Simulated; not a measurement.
**Geometry relaxation of Zn25O24 (charge +2) (part 3 of 3)**

Zn25O24 (defect cell, 49 atoms in the cell, total charge +2); DFT PBE, scalar-relativistic, plane waves, PAW, no spin polarisation; cutoff 420 eV, 2×2×2 k-mesh, Gaussian smearing of 0.01 eV. The structure derives from a Materials Project entry. It belongs to a series of runs on one base structure; here: Zn interstitial, charge +2, atoms relaxed at the host's cell.

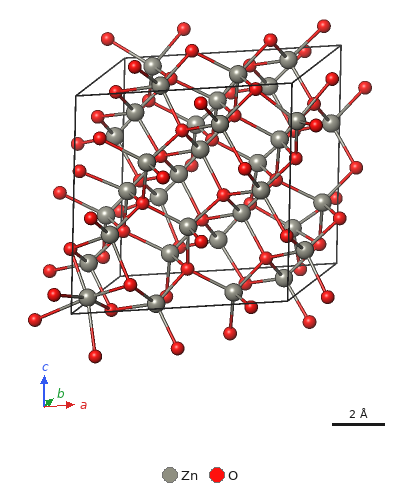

**Figure 1.** The geometry at step 3 of the log (ball-and-stick view of the cell of the calculation, seen slightly off an axis; bonded neighbours outside the cell are drawn too).

Trajectory as extended XYZ, continued
```
49
Lattice="-3.2794 5.6801 5.2932 -3.2794 -5.6801 5.2932 6.5588 -0.0000 5.2932" Properties=species:S:1:pos:R:3:forces:R:3 step=2 energy=-96618.14432
Zn    0.0360   -1.8765    7.9832   -0.0003   0.0109  -0.0015
Zn   -1.6431    0.9070    7.9832    0.0096  -0.0052  -0.0015
Zn    1.6723   -4.7274    7.9501   -0.0067   0.0073  -0.0398
Zn    3.2907   -1.8262    7.8636   -0.0372  -0.0001   0.0012
Zn   -3.2269   -1.9367    7.8636    0.0186   0.0322   0.0012
Zn    1.7630    0.9973    2.7635    0.0242   0.0175   0.0202
Zn    1.6071    0.9695    7.9832   -0.0093  -0.0057  -0.0015
Zn   -4.9302    0.9155    7.9501    0.0097   0.0022  -0.0398
Zn   -0.0638    3.7629    7.8636    0.0186  -0.0322   0.0012
Zn   -1.7452    1.0282    2.7635   -0.0272   0.0122   0.0202
Zn    3.2579    3.8119    7.9501   -0.0030  -0.0095  -0.0398
Zn   -0.0178   -2.0255    2.7635    0.0030  -0.0297   0.0202
Zn   -1.6132   -0.8741    5.3321    0.0045   0.0090   0.0166
Zn   -3.3036    1.9301    5.3516   -0.0055  -0.0376   0.0075
Zn   -0.0197   -3.8261    5.3516    0.0353   0.0140   0.0075
Zn    1.5635   -0.9600    5.3321   -0.0100  -0.0006   0.0166
Zn    1.6299   -0.8754   10.6160   -0.0104   0.0109  -0.0172
Zn   -3.2655   -3.5284    5.0791    0.0003   0.0413  -0.0275
Zn    0.0496    1.8341    5.3321    0.0055  -0.0084   0.0166
Zn   -0.0568    1.8492   10.6160   -0.0042  -0.0145  -0.0172
Zn   -1.4229    4.5922    5.0791    0.0356  -0.0209  -0.0275
Zn    3.3233    1.8960    5.3516   -0.0298   0.0236   0.0075
Zn   -1.5730   -0.9738   10.6160    0.0146   0.0036  -0.0172
Zn    4.6884   -1.0638    5.0791   -0.0359  -0.0204  -0.0275
O     0.0583   -1.9095    9.9830    0.0030  -0.0086   0.0137
O    -1.6828    0.9043    9.9830   -0.0089   0.0017   0.0137
O     1.7099   -4.7621   10.0049    0.0563  -0.0341   0.0397
O     3.2970   -1.7109    9.8718    0.0058  -0.0478   0.0073
O    -3.1301   -1.9998    9.8718   -0.0443   0.0189   0.0073
O     1.6971    0.9200    4.7040    0.0044  -0.0011  -0.0249
O     1.6245    1.0052    9.9830    0.0059   0.0069   0.0137
O    -4.9790    0.9002   10.0049   -0.0577  -0.0317   0.0397
O    -0.1668    3.7107    9.8718    0.0385   0.0289   0.0073
O    -1.6453    1.0097    4.7040   -0.0013   0.0043  -0.0249
O     3.2691    3.8619   10.0049    0.0014   0.0658   0.0397
O    -0.0518   -1.9297    4.7040   -0.0031  -0.0033  -0.0249
O    -1.6084   -0.9686    7.3103   -0.0154  -0.0151  -0.0038
O    -3.2884    1.8458    7.3408   -0.0177   0.0182   0.0114
O     0.0457   -3.7707    7.3408   -0.0069  -0.0244   0.0114
O     1.6430   -0.9086    7.3103    0.0208  -0.0058  -0.0038
O     1.6585   -0.9823   12.6319   -0.0018  -0.0051   0.0277
O    -3.2653   -3.8810    7.2295   -0.0003  -0.0468  -0.0373
O    -0.0347    1.8772    7.3103   -0.0054   0.0209  -0.0038
O     0.0214    1.9274   12.6319    0.0054   0.0010   0.0277
O    -1.7284    4.7683    7.2295   -0.0404   0.0237  -0.0373
O     3.2427    1.9249    7.3408    0.0246   0.0062   0.0114
O    -1.6799   -0.9452   12.6319   -0.0035   0.0042   0.0277
O     4.9937   -0.8874    7.2295    0.0407   0.0232  -0.0373
Zn    0.0000    0.0000    0.9642    0.0000   0.0000   0.0205
49
Lattice="-3.2794 5.6801 5.2932 -3.2794 -5.6801 5.2932 6.5588 -0.0000 5.2932" Properties=species:S:1:pos:R:3:forces:R:3 step=3 energy=-96618.14634
Zn    0.0372   -1.8758    7.9845   -0.0002  -0.0015  -0.0004
Zn   -1.6431    0.9057    7.9845   -0.0012   0.0010  -0.0004
Zn    1.6727   -4.7267    7.9487   -0.0005  -0.0004  -0.0055
Zn    3.2902   -1.8240    7.8631    0.0026   0.0018  -0.0018
Zn   -3.2247   -1.9373    7.8631    0.0002  -0.0031  -0.0018
Zn    1.7639    0.9978    2.7630   -0.0051  -0.0028  -0.0042
Zn    1.6059    0.9701    7.9845    0.0014   0.0005  -0.0004
Zn   -4.9298    0.9147    7.9487   -0.0001   0.0006  -0.0055
Zn   -0.0654    3.7614    7.8631   -0.0028   0.0013  -0.0018
Zn   -1.7460    1.0287    2.7630    0.0050  -0.0030  -0.0042
Zn    3.2571    3.8119    7.9487    0.0006  -0.0002  -0.0055
Zn   -0.0179   -2.0265    2.7630    0.0001   0.0058  -0.0042
Zn   -1.6125   -0.8720    5.3330   -0.0001   0.0013  -0.0003
Zn   -3.3031    1.9299    5.3530    0.0023  -0.0005  -0.0008
Zn   -0.0198   -3.8255    5.3530   -0.0007   0.0022  -0.0008
Zn    1.5614   -0.9605    5.3330   -0.0011  -0.0008  -0.0003
Zn    1.6303   -0.8740   10.6162    0.0010  -0.0008  -0.0026
Zn   -3.2652   -3.5260    5.0755    0.0001  -0.0009  -0.0054
Zn    0.0511    1.8325    5.3330    0.0012  -0.0005  -0.0003
Zn   -0.0582    1.8489   10.6162    0.0002   0.0012  -0.0026
Zn   -1.4210    4.5907    5.0755   -0.0009   0.0003  -0.0054
Zn    3.3229    1.8956    5.3530   -0.0016  -0.0017  -0.0008
Zn   -1.5721   -0.9749   10.6162   -0.0011  -0.0005  -0.0026
Zn    4.6862   -1.0647    5.0755    0.0007   0.0006  -0.0054
O     0.0596   -1.9103    9.9852    0.0001   0.0009   0.0011
O    -1.6842    0.9036    9.9852    0.0007  -0.0005   0.0011
O     1.7148   -4.7647   10.0082    0.0016  -0.0004   0.0060
O     3.2980   -1.7107    9.8716   -0.0012   0.0007   0.0024
O    -3.1305   -2.0008    9.8716    0.0012   0.0007   0.0024
O     1.6980    0.9190    4.7021    0.0015   0.0020   0.0023
O     1.6246    1.0068    9.9852   -0.0008  -0.0003   0.0011
O    -4.9838    0.8973   10.0082   -0.0011  -0.0012   0.0060
O    -0.1675    3.7115    9.8716    0.0000  -0.0014   0.0024
O    -1.6449    1.0110    4.7021   -0.0025   0.0003   0.0023
O     3.2690    3.8674   10.0082   -0.0005   0.0016   0.0060
O    -0.0531   -1.9300    4.7021    0.0010  -0.0023   0.0023
O    -1.6079   -0.9698    7.3104    0.0008   0.0008  -0.0005
O    -3.2890    1.8457    7.3423   -0.0004  -0.0035   0.0017
O     0.0461   -3.7712    7.3423    0.0033   0.0014   0.0017
O     1.6438   -0.9076    7.3104   -0.0011   0.0003  -0.0005
O     1.6592   -0.9836   12.6345   -0.0013   0.0012   0.0037
O    -3.2650   -3.8834    7.2250    0.0003   0.0025   0.0071
O    -0.0359    1.8774    7.3104    0.0003  -0.0011  -0.0005
O     0.0222    1.9287   12.6345   -0.0004  -0.0018   0.0037
O    -1.7307    4.7693    7.2250    0.0020  -0.0016   0.0071
O     3.2429    1.9255    7.3423   -0.0028   0.0022   0.0017
O    -1.6815   -0.9451   12.6345    0.0017   0.0006   0.0037
O     4.9956   -0.8858    7.2250   -0.0024  -0.0010   0.0071
Zn    0.0000    0.0000    0.9614    0.0000   0.0000  -0.0087
```

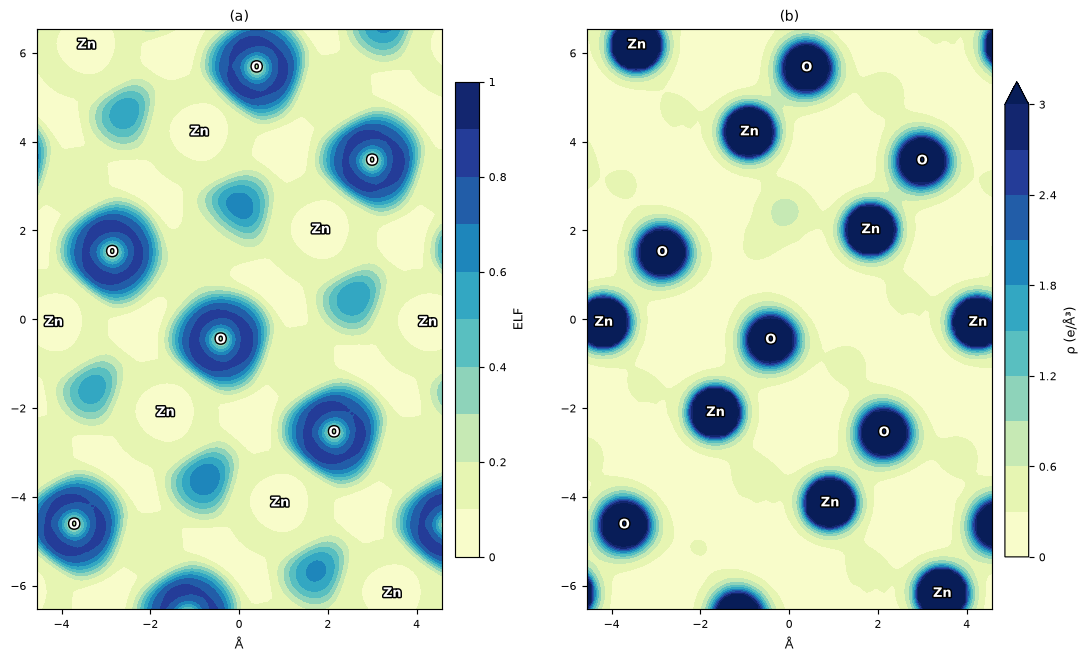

**Figure 2.** (a) electron localisation function; (b) valence charge density (pseudo) on the (101̄) plane of the calculation cell. The section cuts through Zn and O sites. Zn–O (1.94 Å): ρ at the midpoint is about 0.65 e/Å³; the ELF is about 0.25 at the midpoint. Zn–O (2.00 Å): ρ at the midpoint is about 0.56 e/Å³; the ELF is about 0.25 at the midpoint. Zn–O (2.06 Å): ρ is about 0.49 e/Å³ halfway; the ELF is about 0.20 at the midpoint. Away from the nuclei the density in this plane falls to 0.03 e/Å³ at its lowest. The fields are those of the smooth PAW valence density.

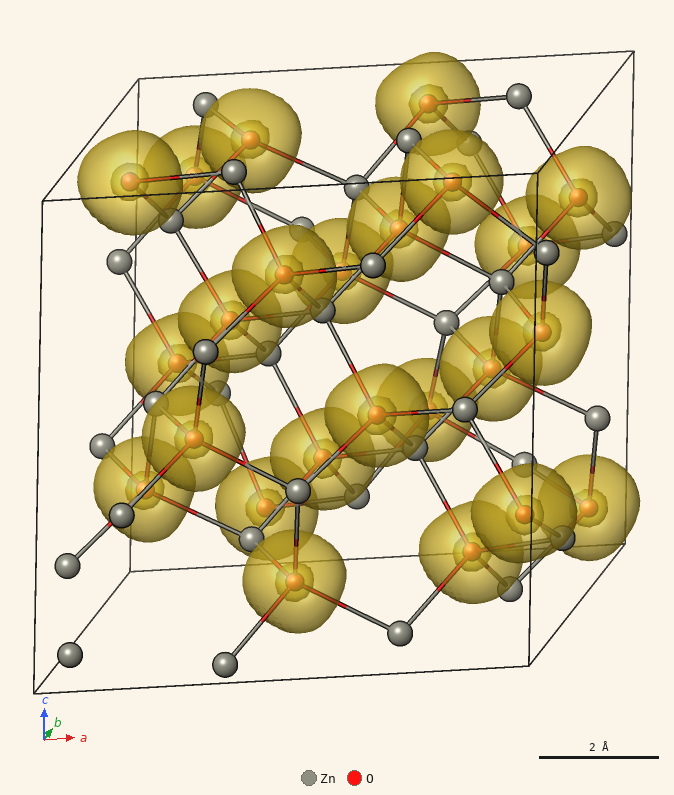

**Figure 3.** Isosurface of the electron localisation function at 0.65 (yellow), seen slightly off an axis. Core shells and regions of very low density are left out. Sticks mark near contacts. The outline is the calculation cell. Values along some short contacts: Zn–O (1.88 Å): the ELF is about 0.30 at the midpoint. Zn–O (1.94 Å): the ELF is about 0.25 at the midpoint.

This output came from the following input.

The input
```yaml
crystal:
  lattice:
    - [-3.2793907958, 5.6800714764, 5.2932332175]
    - [-3.2793907959, -5.6800714763, 5.2932332175]
    - [6.5587815918, -1.0e-10, 5.2932332175]
  atoms:
    - { symbol: Zn, position: [0.3356442126, 0.6661347266, 0.5062187272] }
    - { symbol: Zn, position: [0.6661347266, 0.5062187272, 0.3356442126] }
    - { symbol: Zn, position: [-0.0005001409, 0.8319586599, 0.6705960563] }
    - { symbol: Zn, position: [0.1671105241, 0.4888855671, 0.8296829589] }
    - { symbol: Zn, position: [0.4888855671, 0.8296829589, 0.1671105241] }
    - { symbol: Zn, position: [0.1721908734, -0.0032540864, 0.353124729] }
    - { symbol: Zn, position: [0.5062187272, 0.3356442126, 0.6661347266] }
    - { symbol: Zn, position: [0.8319586599, 0.6705960563, -0.0005001409] }
    - { symbol: Zn, position: [0.8296829589, 0.1671105241, 0.4888855671] }
    - { symbol: Zn, position: [0.353124729, 0.1721908734, -0.0032540864] }
    - { symbol: Zn, position: [0.6705960563, -0.0005001409, 0.8319586599] }
    - { symbol: Zn, position: [-0.0032540864, 0.353124729, 0.1721908734] }
    - { symbol: Zn, position: [0.3406621161, 0.4947898864, 0.1717066695] }
    - { symbol: Zn, position: [0.6747643951, 0.3349750979, 0.0011237112] }
    - { symbol: Zn, position: [0.0011237112, 0.6747643951, 0.3349750979] }
    - { symbol: Zn, position: [0.1717066695, 0.3406621161, 0.4947898864] }
    - { symbol: Zn, position: [0.5085461486, 0.6628520521, 0.8341336709] }
    - { symbol: Zn, position: [0.17524646, 0.7967207859, -0.0119329216] }
    - { symbol: Zn, position: [0.4947898864, 0.1717066695, 0.3406621161] }
    - { symbol: Zn, position: [0.8341336709, 0.5085461486, 0.6628520521] }
    - { symbol: Zn, position: [0.7967207859, -0.0119329216, 0.17524646] }
    - { symbol: Zn, position: [0.3349750979, 0.0011237112, 0.6747643951] }
    - { symbol: Zn, position: [0.6628520521, 0.8341336709, 0.5085461486] }
    - { symbol: Zn, position: [-0.0119329216, 0.17524646, 0.7967207859] }
    - { symbol: O, position: [0.457654056, 0.7936960256, 0.6343606629] }
    - { symbol: O, position: [0.7936960256, 0.6343606629, 0.457654056] }
    - { symbol: O, position: [0.1241580596, 0.9622314351, 0.8033984641] }
    - { symbol: O, position: [0.3035479542, 0.6047792437, 0.9566944537] }
    - { symbol: O, position: [0.6047792437, 0.9566944537, 0.3035479542] }
    - { symbol: O, position: [0.2911465606, 0.1290088265, 0.4687177567] }
    - { symbol: O, position: [0.6343606629, 0.457654056, 0.7936960256] }
    - { symbol: O, position: [0.9622314351, 0.8033984641, 0.1241580596] }
    - { symbol: O, position: [0.9566944537, 0.3035479542, 0.6047792437] }
    - { symbol: O, position: [0.4687177567, 0.2911465606, 0.1290088265] }
    - { symbol: O, position: [0.8033984641, 0.1241580596, 0.9622314351] }
    - { symbol: O, position: [0.1290088265, 0.4687177567, 0.2911465606] }
    - { symbol: O, position: [0.4569320515, 0.6272239327, 0.2968327308] }
    - { symbol: O, position: [0.7918208475, 0.4668289909, 0.1279853807] }
    - { symbol: O, position: [0.1279853807, 0.7918208475, 0.4668289909] }
    - { symbol: O, position: [0.2968327308, 0.4569320515, 0.6272239327] }
    - { symbol: O, position: [0.6247788495, 0.7974228042, 0.9639343913] }
    - { symbol: O, position: [0.2800563384, 0.9628500408, 0.1236236964] }
    - { symbol: O, position: [0.6272239327, 0.2968327308, 0.4569320515] }
    - { symbol: O, position: [0.9639343913, 0.6247788495, 0.7974228042] }
    - { symbol: O, position: [0.9628500408, 0.1236236964, 0.2800563384] }
    - { symbol: O, position: [0.4668289909, 0.1279853807, 0.7918208475] }
    - { symbol: O, position: [0.7974228042, 0.9639343913, 0.6247788495] }
    - { symbol: O, position: [0.1236236964, 0.2800563384, 0.9628500408] }
    - { symbol: Zn, position: [0.060860011, 0.060860011, 0.060860011] }
  host:
    lattice:
      - [3.2793907959, 0.0, 0.0]
      - [-1.6396953979, 2.8400357382, 0.0]
      - [0.0, 0.0, 5.2932332175]
    atoms:
      - { symbol: Zn, position: [0.6666666667, 0.3333333333, 0.5006044103] }
      - { symbol: Zn, position: [0.3333333333, 0.6666666667, 0.0006044103] }
      - { symbol: O, position: [0.6666666667, 0.3333333333, 0.8797055897] }
      - { symbol: O, position: [0.3333333333, 0.6666666667, 0.3797055897] }
total_charge: 2
basis:
  ecutwfc: 420
  xc_grid: 2
kpoints:
  mp_grid: { grid: [2, 2, 2], shift: [0.5, 0.5, 0.5] }
hamiltonian:
  xc: pbe
scf:
  occupations: { method: gaussian, width: 0.01 }
output:
  forces: true
  stress: false
  eigenvalues: true
  charged_corrections:
    defect_position: [0.06944444, 0.06944444, 0.06944444]
    epsilon: [[10.5527, 0.0, 0.0], [0.0, 10.5527, 0.0], [0.0, 0.0, 11.5861]]
  write_density: true
  write_potential: true
  elf: true
  volumetric_format: npy
relax:
  adjacent_minimum: "off"
  f_tol: 0.025
  max_steps: 45
```

Launched with:
```bash
dft run input.yaml --threads 4 --pin off --max-ram 6144MiB --backend cpu --events-out ev --progress --plain --runs-dir out
```

Summary

| quantity | value |
| --- | --- |
| outcome | converged |
| electrons treated | 442 |
| free energy | −96618.1463 eV |
| Fermi energy | 7.850 eV |
| gap on the k-point mesh | 1.85 eV |
| final volume | 591.59 Å³ |
| largest force (length of the vector) at the end | 0.009 eV/Å |
| hardware | 4 threads of Arm Neoverse V1, 24 GiB of memory available, shared host |
| wall time | 74 s (CPU time 4.8 min) |
| peak memory | 1.8 GiB |
